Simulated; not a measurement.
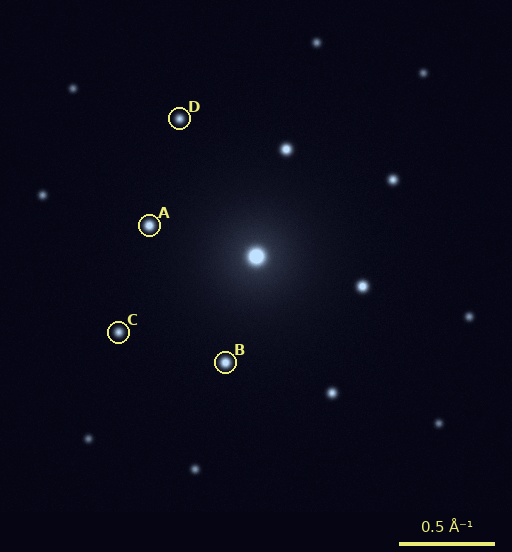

Computed electron diffraction pattern, 80 kV, single scattering only, B = 1 Å². The zone axis points towards the electron source and the pattern is seen from the source side.

Crystal: Co, space group Fm-3m (No. 225), a = 3.42 Å. Structure: the input geometry of an electronic-structure calculation (not necessarily at equilibrium).

Spot A is indexed -2 0 0 and spot B 0 -2 0.

Give hkl for C, D.

Answer. C = A + B = -2 -2 0 (d = 1.209 Å). D = A − B = -2 2 0 (d = 1.209 Å).

Give [uvw].

Answer. The cross product of A and B is parallel to [001]; every spot obeys hu + kv + lw = 0.

What are the spacings of A and B and the angle between them?

Answer. d(A) = 1.710 Å, d(B) = 1.710 Å, and the angle is 90.0°.

The calculation behind this (2 atoms in its input) took 16 s on 2 threads (processor not recorded). The program was a development build.
